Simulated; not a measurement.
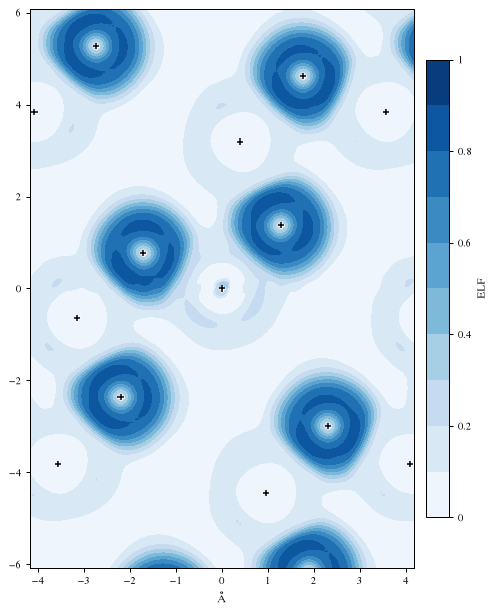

The ELF on a plane through atoms (crosses mark nuclei in the plane).

Theory: DFT PBEsol, scalar-relativistic, plane waves, PAW.

Candidates:
A. Zn₁₇GaO₁₈ (cell with a defect), a = 7.65 Å, b = 7.65 Å, c = 7.65 Å, α = 78.63°, β = 78.63°, γ = 78.63°. Spin-polarised.
B. MgAl₁₇N₁₈ (cell charge −1, with a compensating background) (cell with a defect), a = 7.34 Å, b = 7.34 Å, c = 7.34 Å, α = 79.00°, β = 79.00°, γ = 79.00°. 
C. SiO₂, a = 7.05 Å, b = 7.05 Å, c = 7.34 Å, α = 90.00°, β = 90.00°, γ = 90.00°. Space group I-42d; a cell that goes back to a database of computed crystals (as listed there, or changed since), not necessarily the ambient phase.

### Which candidate gave the map?

Candidate A: Zn₁₇GaO₁₈ on the (11̄0) plane of the calculation cell, which holds Ga, Zn and O. Ga–O (1.88 Å): the ELF peaks at about 0.80 in the valence shell of O, 0.6 Å from its nucleus, and is about 0.40 at the midpoint. Zn–O (1.98 Å): the ELF peaks at about 0.85 in the valence shell of O, 0.6 Å from its nucleus, and is about 0.25 at the midpoint; no shared electron pair shows on this line.

Wall times: PBEsol single point (24 atoms), 1 s; PBEsol relaxation (2 runs, 36 atoms), 6.9 to 68 s each. They ran on 8 threads of Arm Neoverse V1 or Arm Neoverse V2. Each time covers all that its run computed. The hosts were shared, and the program was a development build.
